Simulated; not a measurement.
**A series of single points on Li3ClO**

System: Li3ClO (P4/mmm, 5 atoms in the cell).
Method: DFT PBE, scalar-relativistic, plane waves, PAW, no spin polarisation.

The 9 runs differ only in the geometry, by a strain of the cell at fixed fractional positions. Against run 5, the strain is εxx = η. The structure derives from a Materials Project entry.

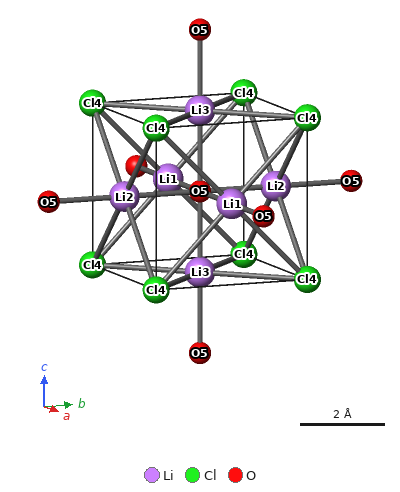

Figure 1. The structure of run 5 (ball-and-stick view of the cell of the calculation, seen slightly off an axis; bonded neighbours outside the cell are drawn too; atoms are numbered from 1 in the order of the input).

### Input of run 5
```yaml
crystal:
  lattice:
    - [3.927878685, 0.0, 0.0]
    - [0.0, 3.908337, 0.0]
    - [0.0, 0.0, 3.908337]
  atoms:
    - { symbol: Li, position: [0.0, 0.5, 0.5] }
    - { symbol: Li, position: [0.5, 0.0, 0.5] }
    - { symbol: Li, position: [0.5, 0.5, 0.0] }
    - { symbol: Cl, position: [0.0, 0.0, 0.0] }
    - { symbol: O, position: [0.5, 0.5, 0.5] }
basis:
  ecutwfc: 420
kpoints:
  mp_grid: { grid: [6, 6, 6] }
hamiltonian:
  xc: pbe
scf:
  occupations: { method: gaussian, width: 0.05 }
output:
  forces: true
  stress: true
  eigenvalues: true
```

Command:
```bash
dft run input.yaml --threads 1 --pin off --max-ram 1228MiB --backend cpu --events-out ev --progress --plain --runs-dir out
```

Lattice vectors (Å) and fractional positions of run 5:
```
   3.927879    0.000000    0.000000
   0.000000    3.908337    0.000000
   0.000000    0.000000    3.908337
Li  0.000000  0.500000  0.500000
Li  0.500000  0.000000  0.500000
Li  0.500000  0.500000  0.000000
Cl  0.000000  0.000000  0.000000
O   0.500000  0.500000  0.500000
```

Run 2 differs from it as follows:
```diff
-    - [3.927878685, 0.0, 0.0]
+    - [3.849711945, 0.0, 0.0]
```

### Results, with one run withheld

| run | strain parameter η (%) | free energy per atom, from the lowest run given (meV) | pressure (GPa) | gap on the mesh (eV) |
| --- | --- | --- | --- | --- |
| 1 | −2.4876 | 0.39 | 0.18 | 4.81 |
| 2 | −1.9900 | ? | ? | ? |
| 3 | −1.4925 | 0.00 | −0.36 | 4.79 |
| 4 | −0.9950 | 0.06 | −0.62 | 4.76 |
| 5 | 0.0000 | 0.72 | −1.11 | 4.70 |
| 6 | 0.4975 | 1.28 | −1.34 | 4.67 |
| 7 | 0.9950 | 1.98 | −1.56 | 4.64 |
| 8 | 1.2438 | 2.39 | −1.67 | 4.62 |
| 9 | 1.4925 | 2.83 | −1.78 | 4.60 |

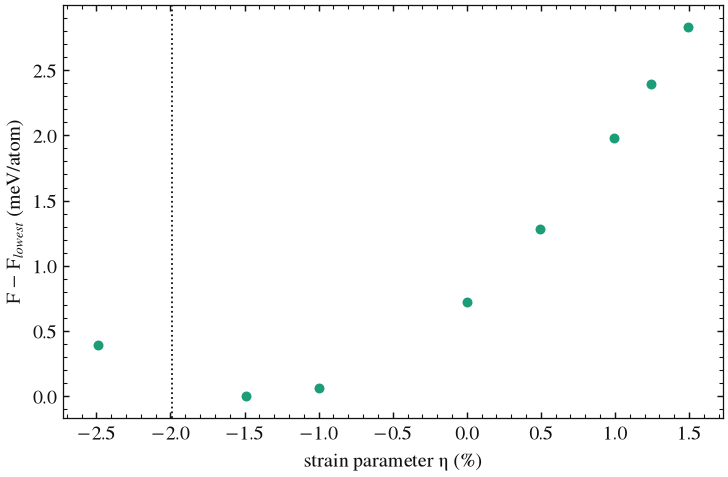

Figure 2. Free energy per atom of the runs given; the dotted line marks run 2.

Fit the runs given and predict run 2.

A cubic polynomial in the coordinate, fitted to the 8 runs given, misses them by at most 0.01 meV per atom. With x = η + 0.0933, it reads F = 0.62904 + 0.91528 x + 0.31479 x² − 0.010824 x³ (meV per atom). At run 2 it gives 0.10 meV per atom, and the run itself gives 0.11. The fit has its minimum at η = −1.4519 %. The gap on the mesh lies between 4.60 eV (run 9) and 4.82 eV (run 2); run 2 has 4.82 eV. These are gaps of this functional on this mesh, which can miss the band edges; they aren't the measured gap.

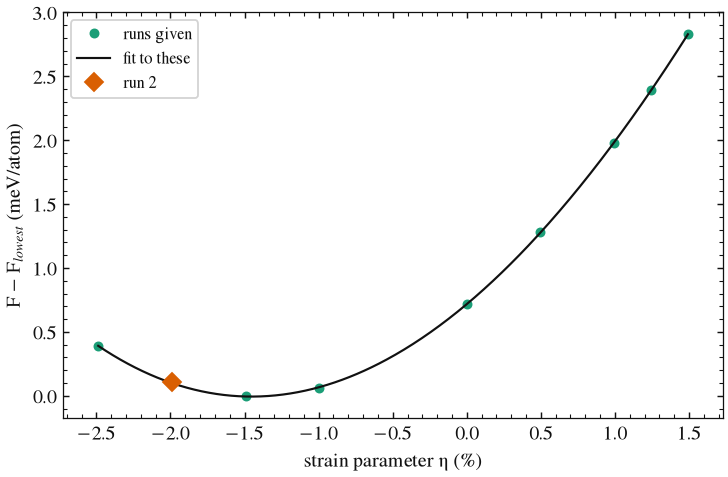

Figure 3. The fit and the withheld run.

### Output, shortened to warnings, some set-up lines, iterations and results (run 2)
```
Basis set: ecut = 420 eV, 1173 PW (Γ), exchange–correlation on 54×54×54 points (8 copies of the dense FFT grid, shifted against one another)
Symmetry: 16 space group operations
k-points: 40 of 216
Initial density: superposition of atomic densities (neutral atoms: chi_scale 0, normalization atom), corrected by the library's trained network
[...]
SCF iter   1: F=—  HF=-2267.623889 eV  |F-HF|=—  |Δ(HF+E_count)|=         —  Δρ=1.13e-3  dr2=8.51e-4  ethr=1.77e-3  ⟨swp⟩=6.0  Hψ=3300  notcnv=0
SCF iter   2: F=—  HF=-2267.623326 eV  |F-HF|=—  |Δ(HF+E_count)|=   5.63e-4  Δρ=3.07e-4  dr2=2.03e-5  ethr=3.87e-6  ⟨swp⟩=2.6  Hψ=1280  notcnv=0
SCF iter   3: F=—  HF=-2267.623666 eV  |F-HF|=—  |Δ(HF+E_count)|=   3.39e-4  Δρ=1.63e-4  dr2=8.06e-6  ethr=9.25e-8  ⟨swp⟩=2.0  Hψ=1041  notcnv=0
SCF iter   4: F=—  HF=-2267.623699 eV  |F-HF|=—  |Δ(HF+E_count)|=   3.34e-5  Δρ=8.63e-5  dr2=2.90e-6  ethr=3.67e-8  ⟨swp⟩=2.0  Hψ=921  notcnv=0
SCF iter   5: F=-2267.623699 eV  HF=-2267.623699 eV  |F-HF|=1.28e-7  |Δ(HF+E_count)|=   5.27e-7  Δρ=1.16e-5  dr2=4.76e-8  ethr=1.32e-8  ⟨swp⟩=2.1  Hψ=866  notcnv=0
SCF iter   6: F=-2267.623699 eV  HF=-2267.623699 eV  |F-HF|=2.62e-9  |Δ(HF+E_count)|=   1.35e-7  Δρ=2.72e-6  dr2=3.41e-9  ethr=2.17e-10  ⟨swp⟩=4.8  Hψ=2537  notcnv=0
SCF 1 converged in 6 iterations: F = -2267.623699 eV  dr2 = 3.41e-9
SCF converged after 6 iterations
Free energy (F): -2267.623699 eV
Harris-Foulkes:  -2267.623699 eV  (|F-HF|=2.62e-9)
Internal energy: -2267.623699 eV  (E = F + TS)
E sigma→0 (E₀):  -2267.623699 eV
Fermi energy:    5.546937 eV
--- Per-component energies (eV) ---
  E_band       = -273.596078
  E_kinetic    = 405.693712
  E_local      = -930.815093  (includes V_loc(G=0)·N_el)
  E_nonlocal   = -22.880676
  E_hartree    = 303.331096
  E_xc         = -216.063139
  E_vxc        = -261.550894  (∫ρ·V_xc dr)
  E_paw        = -880.531490  (= ΣΔE_a)
  E_vpaw       = -70.708643  (= ΣTr[D̂ρ^β])
  E_aug_tail   = 0.002530  (compensation charges beyond the density's cutoff)
  E_ewald      = -926.360638
  E_smearing   = -0.000000  (= −TS)
  E_closure    = 0.000000  (closes the sum)
  Σ components = -2267.623699   (vs F -2267.623699, Δ=0.00e0)
--- Forces (eV/Å), atoms counted from 1 ---
  atom   1  Li    -0.00000000    -0.00000000     0.00000000
  atom   2  Li     0.00000000     0.00000000     0.00000000
  atom   3  Li    -0.00000000     0.00000000     0.00000000
  atom   4  Cl     0.00000000     0.00000000     0.00000000
  atom   5  O     -0.00000000     0.00000000     0.00000000
  max |Σ_I F_I| component: 3.45e-30 eV/Å
--- Stress (GPa, compression-positive) ---
        0.532800      -0.000000       0.000000
       -0.000000      -0.409387       0.000000
        0.000000       0.000000      -0.409387
  P = ⅓ Tr σ = -0.0953 GPa (-0.953 kbar)
```

Time and hardware: 9 timed runs behind this (PBE single point; inputs of 5 atoms) took 2.7 to 2.8 s of wall time each (median 2.8 s), on one thread (processor not recorded). The program was a development build.
